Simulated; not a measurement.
# Geometry relaxation of Ti (part 4 of 4)

Continued. System: Ti (interface cell, 20 atoms in the cell). Method: DFT PBE, scalar-relativistic, plane waves, PAW, no spin polarisation; cutoff 420 eV, 8×8×3 k-mesh, Gaussian smearing of 0.1 eV. The structure derives from an entry of the Crystallography Open Database. It belongs to a series of runs on one base structure; here: symmetric tilt boundary Sigma 11 (3 1 1), mirror on a plane, shift [0, 0.5].

Geometry of the input (Å; fractional positions):
```
4.6040  0.0000  0.0000
-2.3020  7.6348  0.0000
0.0000  0.0000  11.0973
Ti 0.0909  0.9318  0.9711
Ti 0.3636  0.7273  0.0885
Ti 0.7273  0.4545  0.1769
Ti 0.0909  0.1818  0.2654
Ti 0.4545  0.9091  0.3538
Ti 0.9091  0.5682  0.4711
Ti 0.1818  0.3636  0.0442
Ti 0.5455  0.0909  0.1327
Ti 0.9091  0.8182  0.2211
Ti 0.2727  0.5455  0.3096
Ti 0.6364  0.2727  0.3980
Ti 0.3636  0.2273  0.8980
Ti 0.7273  0.9545  0.8096
Ti 0.0909  0.6818  0.7211
Ti 0.4545  0.4091  0.6327
Ti 0.8182  0.1364  0.5442
Ti 0.5455  0.5909  0.8538
Ti 0.9091  0.3182  0.7654
Ti 0.2727  0.0455  0.6769
Ti 0.6364  0.7727  0.5885
```

## Trajectory as extended XYZ, continued
```
20
Lattice="4.6040 0.0000 0.0000 -2.3020 7.6348 0.0000 0.0000 0.0000 9.7804" Properties=species:S:1:pos:R:3:forces:R:3 step=11 energy=-49991.66472 pressure_GPa=1.69
Ti   -2.5116    6.7702   10.2330   -0.1772  -0.0786  -0.2331
Ti   -0.3718    5.0217    0.5886   -0.0092  -0.0765   0.0158
Ti    1.9536    3.2781    1.0171   -0.1100   0.1520   0.1463
Ti   -0.4430    0.4743    2.9177    0.0856   0.1635   0.0756
Ti   -0.4922    6.6753    3.4875   -0.0712  -0.0880  -0.0722
Ti    3.6626    4.6821    5.3428    0.1772   0.0786  -0.2331
Ti   -0.3806    1.9414    0.4862   -0.2315  -0.1324   0.0275
Ti    2.0601    0.3019    0.9868   -0.4004  -0.0392  -0.1963
Ti    1.8902    5.2324    2.8016   -0.0194  -0.1481   0.4042
Ti   -0.3669    3.5049    2.9204   -0.1846  -0.0297  -0.0109
Ti    1.9396    2.0427    3.5235   -0.4173  -0.1448  -0.1570
Ti    1.5133    1.7747    8.4137    0.4173   0.1448  -0.1570
Ti    1.5179    7.9474    7.8106    0.1846   0.0297  -0.0109
Ti   -0.7392    6.2198    7.6918    0.0194   0.1481   0.4042
Ti    1.3929    3.5155    5.8770    0.4004   0.0392  -0.1963
Ti    3.8336    1.8760    5.3764    0.2315   0.1324   0.0275
Ti    1.6432    4.7769    8.3777    0.0712   0.0880  -0.0722
Ti    3.8960    3.3432    7.8079   -0.0856  -0.1635   0.0756
Ti    1.4994    0.5393    5.9073    0.1100  -0.1520   0.1463
Ti    1.5228    6.4305    5.4788    0.0092   0.0765   0.0158
20
Lattice="4.6040 0.0000 0.0000 -2.3020 7.6348 0.0000 0.0000 0.0000 9.8101" Properties=species:S:1:pos:R:3:forces:R:3 step=12 energy=-49992.08560 pressure_GPa=1.27
Ti   -2.6698    6.7092   10.2793   -0.1076  -0.0886  -0.2629
Ti   -0.4177    4.9916    0.5902   -0.0649  -0.1916   0.1048
Ti    1.8693    3.3055    1.0762   -0.1245  -0.0142  -0.2393
Ti   -0.4763    0.4937    2.8993   -0.0437  -0.0245  -0.0360
Ti   -0.5137    6.6638    3.4471    0.0090   0.0732   0.1988
Ti    3.8208    4.7431    5.3742    0.1076   0.0886  -0.2629
Ti   -0.4588    1.9070    0.4518   -0.2106   0.0052  -0.0116
Ti    1.8965    0.2887    0.9139   -0.0809   0.0126   0.1929
Ti    1.8379    5.1777    2.9694   -0.0913  -0.0873   0.0659
Ti   -0.5026    3.4573    2.8978    0.0333  -0.1513   0.0646
Ti    1.8393    1.9837    3.5255   -0.2711  -0.1443  -0.0773
Ti    1.6137    1.8337    8.4306    0.2711   0.1443  -0.0773
Ti    1.6536    7.9949    7.8029   -0.0333   0.1513   0.0646
Ti   -0.6869    6.2746    7.8744    0.0913   0.0873   0.0659
Ti    1.5565    3.5287    5.8190    0.0809  -0.0126   0.1929
Ti    3.9118    1.9104    5.3569    0.2106  -0.0052  -0.0116
Ti    1.6647    4.7884    8.3522   -0.0090  -0.0732   0.1988
Ti    3.9293    3.3237    7.8044    0.0437   0.0245  -0.0360
Ti    1.5837    0.5119    5.9813    0.1245   0.0142  -0.2393
Ti    1.5687    6.4606    5.4953    0.0649   0.1916   0.1048
20
Lattice="4.6040 0.0000 0.0000 -2.3020 7.6348 0.0000 0.0000 0.0000 9.8144" Properties=species:S:1:pos:R:3:forces:R:3 step=13 energy=-49992.30546 pressure_GPa=1.28
Ti   -2.8569    6.6750   10.2290   -0.0360  -0.0765  -0.0618
Ti   -0.5536    4.9425    0.5923   -0.0390  -0.1046   0.0818
Ti    1.7262    3.2735    1.0688   -0.0144   0.0056  -0.0089
Ti   -0.5601    0.4652    2.8814   -0.0722  -0.0149  -0.0322
Ti   -0.5821    6.6881    3.4950    0.0722  -0.0072   0.0004
Ti    4.0079    4.7773    5.3218    0.0360   0.0765  -0.0618
Ti   -0.6031    1.8901    0.4155    0.1155   0.0096   0.0057
Ti    1.7197    0.2796    0.9427    0.0540   0.1515   0.1701
Ti    1.7597    5.1278    3.0311   -0.1067  -0.0084  -0.0368
Ti   -0.6010    3.3899    2.8792    0.1554  -0.1478  -0.0374
Ti    1.7397    1.9566    3.5284   -0.0379   0.0184  -0.0810
Ti    1.7133    1.8608    8.4356    0.0379  -0.0184  -0.0810
Ti    1.7520    8.0623    7.7864   -0.1554   0.1478  -0.0374
Ti   -0.6087    6.3244    7.9383    0.1067   0.0084  -0.0368
Ti    1.7333    3.5379    5.8499   -0.0540  -0.1515   0.1701
Ti    4.0560    1.9273    5.3227   -0.1155  -0.0096   0.0057
Ti    1.7331    4.7642    8.4022   -0.0722   0.0072   0.0004
Ti    4.0131    3.3522    7.7886    0.0722   0.0149  -0.0322
Ti    1.7268    0.5439    5.9760    0.0144  -0.0056  -0.0089
Ti    1.7046    6.5098    5.4995    0.0390   0.1046   0.0818
20
Lattice="4.6040 0.0000 0.0000 -2.3020 7.6348 0.0000 0.0000 0.0000 9.8531" Properties=species:S:1:pos:R:3:forces:R:3 step=14 energy=-49992.31644 pressure_GPa=1.26
Ti   -2.8545    6.6499   10.2358   -0.0328   0.0912   0.0508
Ti   -0.5575    4.9385    0.6085    0.0273   0.0177  -0.0164
Ti    1.7550    3.2924    1.0305   -0.0735   0.0112  -0.1068
Ti   -0.5777    0.4378    2.8856    0.0328  -0.1455   0.0284
Ti   -0.5758    6.6567    3.4843   -0.0214   0.0869  -0.0025
Ti    4.0055    4.8023    5.3092    0.0328  -0.0912   0.0508
Ti   -0.5556    1.8807    0.3764   -0.0096   0.1866  -0.0821
Ti    1.7464    0.4215    1.0366   -0.0340  -0.2005  -0.1205
Ti    1.7126    5.0004    3.1733    0.0350   0.0422   0.0640
Ti   -0.5745    3.2994    2.8248   -0.0122   0.2205   0.1640
Ti    1.7246    1.9745    3.5221   -0.0223  -0.1265   0.0211
Ti    1.7284    1.8430    8.4487    0.0223   0.1265   0.0211
Ti    1.7255    8.1528    7.7514    0.0122  -0.2205   0.1640
Ti   -0.5616    6.4519    8.0999   -0.0350  -0.0422   0.0640
Ti    1.7065    3.3959    5.9631    0.0340   0.2005  -0.1205
Ti    4.0086    1.9367    5.3030    0.0096  -0.1866  -0.0821
Ti    1.7268    4.7955    8.4109    0.0214  -0.0869  -0.0025
Ti    4.0306    3.3796    7.8122   -0.0328   0.1455   0.0284
Ti    1.6979    0.5250    5.9571    0.0735  -0.0112  -0.1068
Ti    1.7085    6.5137    5.5350   -0.0273  -0.0177  -0.0164
20
Lattice="4.6040 0.0000 0.0000 -2.3020 7.6348 0.0000 0.0000 0.0000 9.8467" Properties=species:S:1:pos:R:3:forces:R:3 step=15 energy=-49992.35514 pressure_GPa=1.10
Ti   -2.8682    6.6667   10.2358   -0.0162  -0.0439   0.0263
Ti   -0.5638    4.9425    0.6143   -0.0045   0.0374  -0.0089
Ti    1.7354    3.2978    1.0431   -0.0132  -0.0270   0.0256
Ti   -0.5744    0.4341    2.8742   -0.0098   0.0075   0.0156
Ti   -0.5801    6.6722    3.4910    0.0233   0.0017   0.0188
Ti    4.0192    4.7855    5.3124    0.0162   0.0439   0.0263
Ti   -0.5712    1.9217    0.3827   -0.0083  -0.0262   0.0453
Ti    1.7279    0.3758    0.9987    0.0186   0.0344  -0.0280
Ti    1.7255    5.0548    3.1309    0.0027   0.0149  -0.0066
Ti   -0.5708    3.3473    2.8710   -0.0236  -0.0646  -0.0831
Ti    1.7275    1.9530    3.5175    0.0032   0.0113  -0.0049
Ti    1.7255    1.8644    8.4408   -0.0032  -0.0113  -0.0049
Ti    1.7218    8.1049    7.7943    0.0236   0.0646  -0.0831
Ti   -0.5745    6.3975    8.0542   -0.0027  -0.0149  -0.0066
Ti    1.7251    3.4416    5.9220   -0.0186  -0.0344  -0.0280
Ti    4.0242    1.8958    5.3060    0.0083   0.0262   0.0453
Ti    1.7311    4.7801    8.4143   -0.0233  -0.0017   0.0188
Ti    4.0274    3.3833    7.7976    0.0098  -0.0075   0.0156
Ti    1.7176    0.5197    5.9664    0.0132   0.0270   0.0256
Ti    1.7148    6.5098    5.5376    0.0045  -0.0374  -0.0089
20
Lattice="4.6040 0.0000 0.0000 -2.3020 7.6348 0.0000 0.0000 0.0000 9.8369" Properties=species:S:1:pos:R:3:forces:R:3 step=16 energy=-49992.35679 pressure_GPa=1.21
Ti   -2.8818    6.6606   10.2349    0.0123  -0.0016  -0.0659
Ti   -0.5724    4.9461    0.6131   -0.0103  -0.0126   0.0347
Ti    1.7250    3.2906    1.0425   -0.0018   0.0018  -0.0093
Ti   -0.5771    0.4279    2.8772   -0.0012   0.0206   0.0101
Ti   -0.5769    6.6757    3.4909   -0.0002  -0.0177  -0.0057
Ti    4.0328    4.7917    5.3165   -0.0123   0.0016  -0.0659
Ti   -0.5781    1.9121    0.3869    0.0048  -0.0092  -0.0202
Ti    1.7220    0.3720    0.9889    0.0084   0.0067   0.0332
Ti    1.7237    5.0549    3.1270   -0.0115  -0.0237  -0.0159
Ti   -0.5842    3.3327    2.8552    0.0376   0.0313   0.0507
Ti    1.7251    1.9513    3.5133   -0.0100  -0.0120  -0.0117
Ti    1.7279    1.8662    8.4317    0.0100   0.0120  -0.0117
Ti    1.7352    8.1196    7.7736   -0.0376  -0.0313   0.0507
Ti   -0.5727    6.3973    8.0454    0.0115   0.0237  -0.0159
Ti    1.7310    3.4454    5.9073   -0.0084  -0.0067   0.0332
Ti    4.0311    1.9053    5.3054   -0.0048   0.0092  -0.0202
Ti    1.7279    4.7766    8.4093    0.0002   0.0177  -0.0057
Ti    4.0301    3.3896    7.7956    0.0012  -0.0206   0.0101
Ti    1.7280    0.5268    5.9609    0.0018  -0.0018  -0.0093
Ti    1.7234    6.5062    5.5316    0.0103   0.0126   0.0347
20
Lattice="4.6040 0.0000 0.0000 -2.3020 7.6348 0.0000 0.0000 0.0000 9.8348" Properties=species:S:1:pos:R:3:forces:R:3 step=17 energy=-49992.35858 pressure_GPa=1.22
Ti   -2.8763    6.6626   10.2244   -0.0022  -0.0021   0.0020
Ti   -0.5730    4.9498    0.6194   -0.0009   0.0007   0.0117
Ti    1.7273    3.2918    1.0385   -0.0026   0.0077   0.0041
Ti   -0.5760    0.4282    2.8784    0.0035  -0.0001  -0.0002
Ti   -0.5762    6.6723    3.4868   -0.0001   0.0000   0.0048
Ti    4.0273    4.7896    5.3070    0.0022   0.0021   0.0020
Ti   -0.5760    1.9132    0.3866    0.0037   0.0023  -0.0122
Ti    1.7268    0.3781    0.9935   -0.0013  -0.0041  -0.0014
Ti    1.7244    5.0494    3.1277    0.0013   0.0002  -0.0060
Ti   -0.5765    3.3344    2.8580    0.0042  -0.0008  -0.0061
Ti    1.7272    1.9514    3.5102   -0.0056  -0.0054   0.0033
Ti    1.7257    1.8660    8.4276    0.0056   0.0054   0.0033
Ti    1.7275    8.1178    7.7754   -0.0042   0.0008  -0.0061
Ti   -0.5734    6.4028    8.0451   -0.0013  -0.0002  -0.0060
Ti    1.7262    3.4393    5.9109    0.0013   0.0041  -0.0014
Ti    4.0290    1.9042    5.3040   -0.0037  -0.0023  -0.0122
Ti    1.7272    4.7800    8.4042    0.0001   0.0000   0.0048
Ti    4.0289    3.3892    7.7957   -0.0035   0.0001  -0.0002
Ti    1.7257    0.5256    5.9558    0.0026  -0.0077   0.0041
Ti    1.7240    6.5024    5.5368    0.0009  -0.0007   0.0117
20
Lattice="4.6040 0.0000 0.0000 -2.3020 7.6348 0.0000 0.0000 0.0000 9.8348" Properties=species:S:1:pos:R:3:forces:R:3 step=18 energy=-49992.35174 pressure_GPa=1.23
Ti   -2.8763    6.6626   10.2244   -0.0022  -0.0018   0.0020
Ti   -0.5730    4.9498    0.6194   -0.0009   0.0007   0.0117
Ti    1.7273    3.2918    1.0385   -0.0026   0.0077   0.0041
Ti   -0.5760    0.4282    2.8784    0.0035   0.0000  -0.0005
Ti   -0.5762    6.6723    3.4868   -0.0001   0.0003   0.0048
Ti    4.0273    4.7896    5.3070    0.0022   0.0018   0.0020
Ti   -0.5760    1.9132    0.3866    0.0037   0.0023  -0.0123
Ti    1.7268    0.3781    0.9935   -0.0013  -0.0040  -0.0011
Ti    1.7244    5.0494    3.1277    0.0013   0.0003  -0.0060
Ti   -0.5765    3.3344    2.8580    0.0042  -0.0008  -0.0062
Ti    1.7272    1.9514    3.5102   -0.0056  -0.0055   0.0034
Ti    1.7257    1.8660    8.4276    0.0056   0.0055   0.0034
Ti    1.7275    8.1178    7.7754   -0.0042   0.0008  -0.0062
Ti   -0.5734    6.4028    8.0451   -0.0013  -0.0003  -0.0060
Ti    1.7262    3.4393    5.9109    0.0013   0.0040  -0.0011
Ti    4.0290    1.9042    5.3040   -0.0037  -0.0023  -0.0123
Ti    1.7272    4.7800    8.4042    0.0001  -0.0003   0.0048
Ti    4.0289    3.3892    7.7957   -0.0035   0.0000  -0.0005
Ti    1.7257    0.5256    5.9558    0.0026  -0.0077   0.0041
Ti    1.7240    6.5024    5.5368    0.0009  -0.0007   0.0117
```

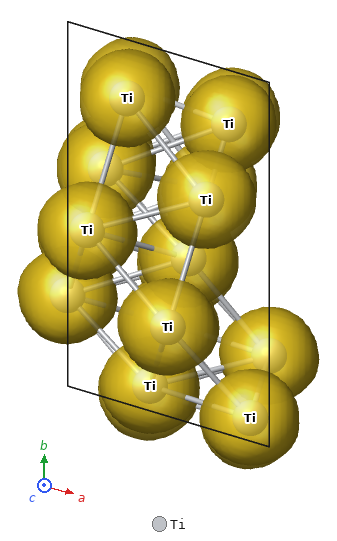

*Isosurface of the valence charge density (pseudo) at 0.3 e/Å³ (yellow), seen along the c axis. Sticks mark near contacts. The outline is the calculation cell.*

At this value the density breaks into separate islands; it holds about 80 % of the electrons treated as valence (semicore included). It is pinched off along the Ti–Ti (2.62 Å), Ti–Ti (2.73 Å), Ti–Ti (2.81 Å) and Ti–Ti (2.86 Å) contacts. On the grid the lowest density along these lines, outside the cores, is 0.21 e/Å³ (Ti–Ti, 2.62 Å), 0.2 e/Å³ (Ti–Ti, 2.73 Å), 0.21 e/Å³ (Ti–Ti, 2.81 Å) and 0.2 e/Å³ (Ti–Ti, 2.86 Å). The fields are those of the smooth PAW valence density.

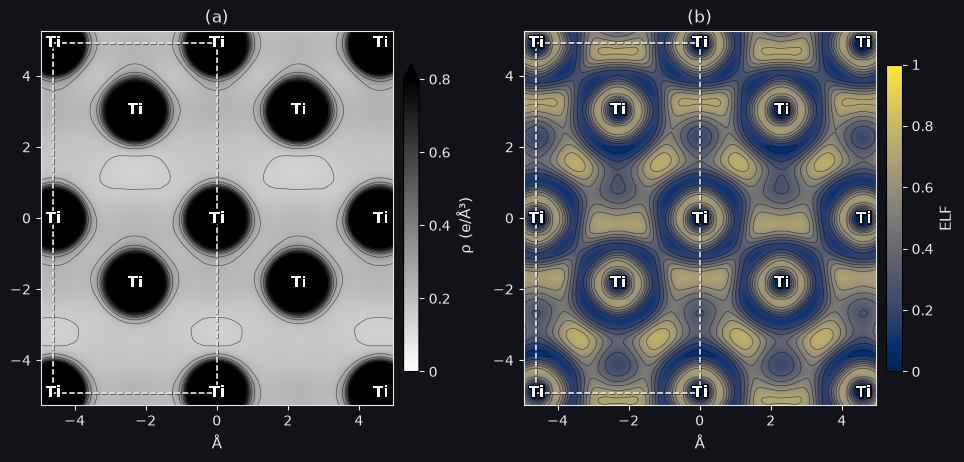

*(a) valence charge density (pseudo); (b) ELF on the (010) plane of the calculation cell.*

Ti–Ti (2.98 Å): ρ at the midpoint is about 0.19 e/Å³; the ELF is about 0.30 at the midpoint (no shared electron pair). Away from the nuclei the density in this plane falls to 0.14 e/Å³ at its lowest.The strong features right at Ti lie inside the PAW spheres (semicore, d or f shells) and say nothing about bonding.

## Results in brief

| quantity | value |
| --- | --- |
| outcome | converged |
| electrons treated | 240 |
| free energy | −49992.3517 eV |
| Fermi energy | 13.330 eV |
| gap on the k-point mesh | none (metallic) |
| final volume | 345.70 Å³ |
| largest force (length of the vector) at the end | 0.013 eV/Å |
| wall time | 17 min (CPU time 68 min) |
| peak memory | 3.4 GiB |

Hardware used: 4 threads of AMD EPYC 9R45 (Zen 5). The host was shared, and the program was a development build.
